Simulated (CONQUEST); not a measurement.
# Energy of W along an even scaling of the cell

System: W (Fm-3m, 2 atoms in the cell).
Method: Kohn-Sham DFT of a periodic cell, PBEsol, PseudoDojo NC PBEsol, no spin polarisation (CONQUEST 1.3).

The 7 runs differ only in the geometry, by an even scaling of the cell at fixed fractional positions. The structure derives from an entry of the Crystallography Open Database.

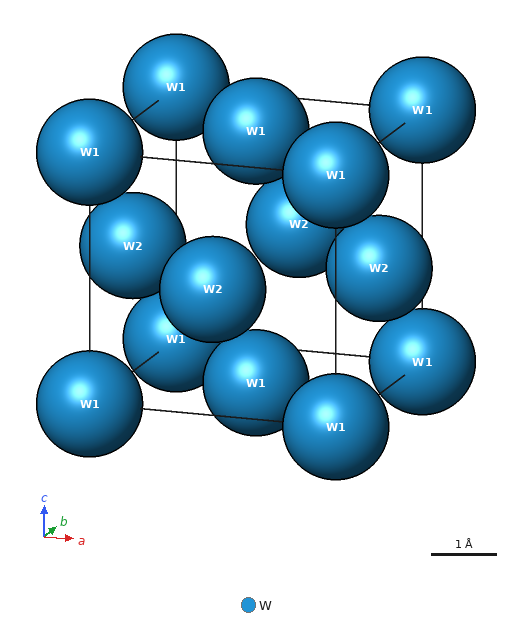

Figure 1. The structure of run 4 (spheres-only view of the cell 2 times as large as that of the calculation, set on its symmetry axes, seen slightly off an axis; atoms are numbered from 1 in the order of the input).

### Input of run 4
```
IO.Title W
IO.Coordinates coords.dat
IO.FractionalAtomicCoords T
IO.Iprint 2
IO.Iprint_init 1
General.NumberOfSpecies 1
General.PseudopotentialType hamann
AtomMove.TypeOfRun static
AtomMove.FullStress T
Grid.PointsAlongX 32
Grid.PointsAlongY 32
Grid.PointsAlongZ 40
DM.SolutionMethod diagon
Diag.MPMesh T
Diag.GammaCentred T
Diag.MPMeshX 9
Diag.MPMeshY 9
Diag.MPMeshZ 7
Diag.kT 0.00183747
minE.SCTolerance 1e-6
SC.MaxIters 100
IO.AtomChargeOutput T
%block ChemicalSpeciesLabel
1 183.850 W
%endblock
```

Command:
```bash
OMP_NUM_THREADS=1 Conquest
```

Lattice vectors (Å) and fractional positions of run 4:
```
   2.870854    0.000000    0.000000
   0.000000    2.870854    0.000000
   0.000000    0.000000    4.060000
W   0.000000  0.000000  0.000000
W   0.500000  0.500000  0.500000
```

Run 2 has the same physical settings and fractional positions; its lattice vectors (Å) are:
```
   2.832053    0.000000    0.000000
   0.000000    2.832053    0.000000
   0.000000    0.000000    4.005128
```

### Results, with one run withheld

```tsv
run	volume per atom (Å³)	free energy per atom, from the lowest run given (meV)	pressure (GPa)
1	15.727	10.86	9.65
2	16.062	?	?
3	16.396	0.00	−3.84
4	16.731	13.77	−9.28
5	17.065	38.45	−14.33
6	17.400	73.06	−18.78
7	17.735	116.77	−22.91
```

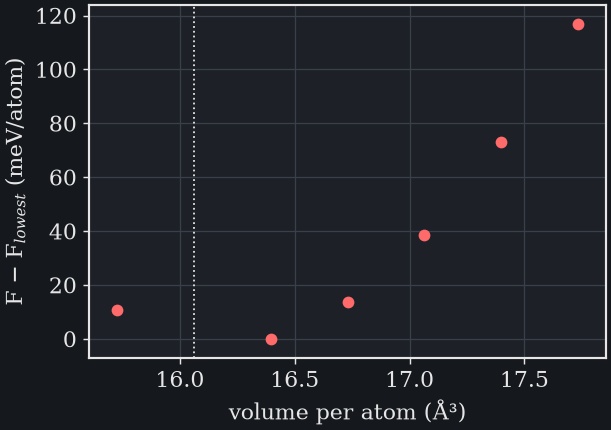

Figure 2. Free energy per atom of the runs given; the dotted line marks run 2.

Estimate the energy of run 2 from the others.

A cubic polynomial in V^(−2/3) (the Birch–Murnaghan form), fitted to the 6 runs given, misses them by at most 0.05 meV per atom. With x = V^(−2/3) − 0.15233 Å⁻², it reads F = 19.279 − 11038 x + 1.4037e+06 x² + 7.4986e+05 x³ (meV per atom). At run 2 it gives −1.39 meV per atom, and the run itself gives −1.89. The slope of the fit gives a pressure −dF/dV of 2.47 GPa there, and the run prints 2.31 GPa. The two needn't agree exactly: the fit is approximate, and the printed stress carries an error of its own. The fit has its minimum at 16.191 Å³ per atom, where V d²F/dV² gives 303 GPa: the bulk modulus at this level, since symmetry fixes the shape and the positions.

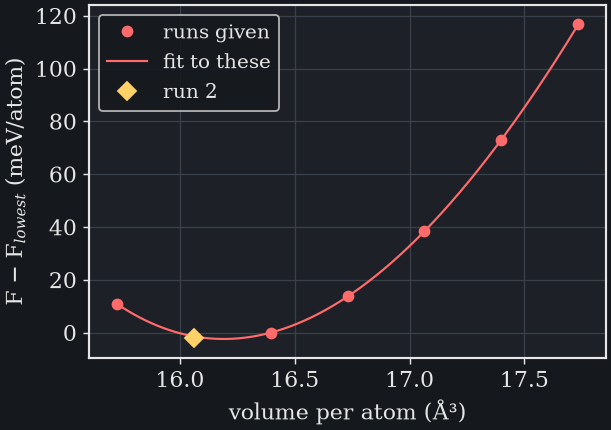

Figure 3. The fit and the withheld run.

### Some lines of the output (run 2)
```
[...]
          DFT Total Energy                 :      -151.594810605543614 Ha
          Free Energy (E-TS)               :      -151.604848881464733 Ha
          DFT Total Energy                 :      -151.603089889118792 Ha
          Free Energy (E-TS)               :      -151.604147528559849 Ha
          DFT Total Energy                 :      -151.603401236945928 Ha
          Free Energy (E-TS)               :      -151.604124210750882 Ha
          DFT Total Energy                 :      -151.603402992428812 Ha
          Free Energy (E-TS)               :      -151.604123785263084 Ha
          DFT Total Energy                 :      -151.603402537930435 Ha
          Free Energy (E-TS)               :      -151.604124089865792 Ha
          DFT Total Energy                 :      -151.603402904423433 Ha
      | Free Energy as E-TS      =      -151.604124089865792 Ha
      |* DFT total energy        =      -151.603402904423433 Ha
    force: Average pressure:      2.31000915 GPa
```

Notes: Spin–orbit coupling is left out, which matters for W. With a small basis of atomic orbitals these values can differ much from converged plane-wave results.

Cost: 7 timed runs behind this (PBEsol equation of state) took 73 to 91 s of wall time each (median 87 s), on one thread of Intel Xeon Platinum 8375C (Ice Lake). The hosts were shared, so the times are rough.
